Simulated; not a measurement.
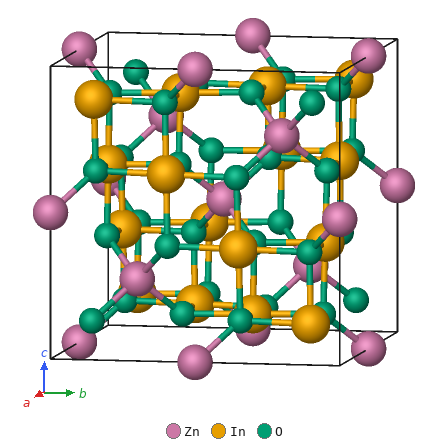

System: ZnIn₂O₄, space group Fd-3m (No. 227). The picture shows the conventional cell.

Starting cell:
```yaml
crystal:
  lattice:
    - [0.00000, 4.46107, 4.46107]
    - [4.46107, 0.00000, 4.46107]
    - [4.46107, 4.46107, 0.00000]
  atoms:
    - { symbol: Zn, position: [0.25000, 0.25000, 0.25000] }
    - { symbol: Zn, position: [0.00000, 0.00000, 0.00000] }
    - { symbol: In, position: [0.62500, 0.62500, 0.12500] }
    - { symbol: In, position: [0.62500, 0.12500, 0.62500] }
    - { symbol: In, position: [0.12500, 0.62500, 0.62500] }
    - { symbol: In, position: [0.62500, 0.62500, 0.62500] }
    - { symbol: O, position: [0.38065, 0.38065, 0.38065] }
    - { symbol: O, position: [0.85804, 0.38065, 0.38065] }
    - { symbol: O, position: [0.38065, 0.85804, 0.38065] }
    - { symbol: O, position: [0.38065, 0.38065, 0.85804] }
    - { symbol: O, position: [0.86935, 0.86935, 0.39196] }
    - { symbol: O, position: [0.86935, 0.39196, 0.86935] }
    - { symbol: O, position: [0.86935, 0.86935, 0.86935] }
    - { symbol: O, position: [0.39196, 0.86935, 0.86935] }
```

Input of one of the runs behind the figure:
```
crystal:
  lattice:
    - [0.0, 4.52758, 4.52758]
    - [4.52758, 0.0, 4.52758]
    - [4.52758, 4.52758, 0.0]
  atoms:
    - { symbol: Zn, position: [0.25, 0.25, 0.25] }
    - { symbol: Zn, position: [0.0, 0.0, 0.0] }
    - { symbol: In, position: [0.625, 0.625, 0.125] }
    - { symbol: In, position: [0.625, 0.125, 0.625] }
    - { symbol: In, position: [0.125, 0.625, 0.625] }
    - { symbol: In, position: [0.625, 0.625, 0.625] }
    - { symbol: O, position: [0.381105, 0.381105, 0.381105] }
    - { symbol: O, position: [0.856685, 0.381105, 0.381105] }
    - { symbol: O, position: [0.381105, 0.856685, 0.381105] }
    - { symbol: O, position: [0.381105, 0.381105, 0.856685] }
    - { symbol: O, position: [0.868895, 0.868895, 0.393315] }
    - { symbol: O, position: [0.868895, 0.393315, 0.868895] }
    - { symbol: O, position: [0.868895, 0.868895, 0.868895] }
    - { symbol: O, position: [0.393315, 0.868895, 0.868895] }
basis:
  ecutwfc: 420
kpoints:
  mp_grid: { grid: [6, 6, 6] }
hamiltonian:
  xc: pbesol
scf:
  occupations: { method: gaussian, width: 0.02 }
output:
  forces: true
  stress: true
  eigenvalues: true
relax:
  adjacent_minimum: "off"
  f_tol: 0.005
  max_steps: 80
  cell: { stress_tol: 0.05 }
```

Run as:
```bash
dft run input.yaml --threads 4 --pin off --max-ram 10240MiB --backend cpu --events-out ev --progress --plain --runs-dir out
```

Method: third-order Birch-Murnaghan fit to density functional energies at scaled volumes of the given relaxed cell, shape and atoms relaxed at each volume (as far as symmetry leaves them free); energies count from the fitted minimum; plane waves with PAW datasets, Γ-centred k mesh. Level: PBEsol, no spin polarisation.

- wave cutoff: 420 eV
- k mesh: 6×6×6
- occupations: Gaussian
- smearing width: 0.02 eV

Describe the result: the energy above the minimum, pressure and gap on the k mesh against volume. The volume takes the values 11.161, 11.541, 11.922, 12.302, 12.683, 13.063, 13.444, 13.951 Å³/atom.

A third-order Birch–Murnaghan fit gives V0 = 12.68 Å³/atom, B0 = 150 GPa and B′ = 4.7. The energy above the minimum is 109.0 meV/atom at volume 11.161 Å³/atom and 49.4 meV/atom at 13.951 Å³/atom; the lowest computed point is at volume 12.683 Å³/atom (0.0 meV/atom). The pressure falls from 25.90 GPa at volume 11.161 Å³/atom to −11.39 GPa at 13.951 Å³/atom, and changes sign near 12.68 Å³/atom. The gap on the k mesh stays open and runs from 1.838 eV at volume 11.161 Å³/atom to 0.869 eV at 13.951 Å³/atom.

| volume (Å³/atom) | energy above the minimum (meV/atom) | pressure (GPa) | gap on the k mesh (eV) |
| --- | --- | --- | --- |
| 11.161 | 109.0 | 25.90 | 1.838 |
| 11.541 | 57.6 | 17.67 | 1.688 |
| 11.922 | 24.1 | 10.75 | 1.545 |
| 12.302 | 5.7 | 4.92 | 1.407 |
| 12.683 | 0.0 | 0.01 | 1.275 |
| 13.063 | 5.0 | −4.13 | 1.148 |
| 13.444 | 19.0 | −7.60 | 1.025 |
| 13.951 | 49.4 | −11.39 | 0.869 |

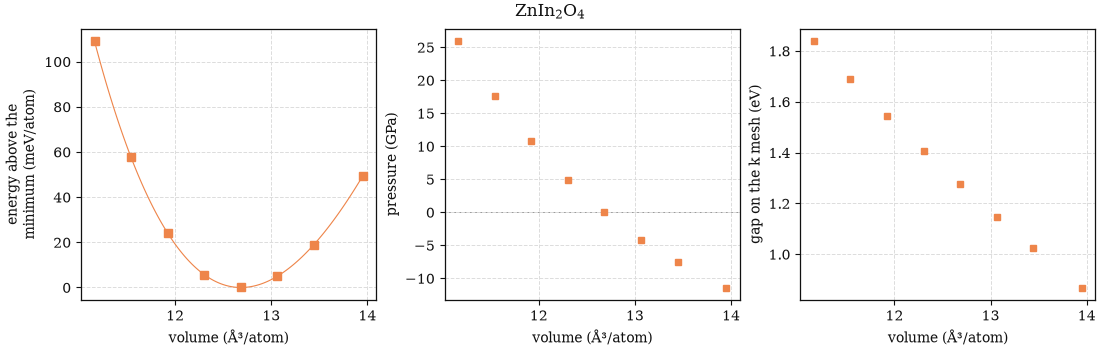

Wall time of the runs with 14 atoms in the input, where recorded: PBEsol relaxation (7 runs), 7.9 to 10 s each; PBEsol cell relaxation, 21 s. They ran on 4 threads of virtual AMD Turin (Zen 5). The times give a sense of scale, and aren't a controlled comparison. The hosts were shared, so the times are rough. The program was a development build.
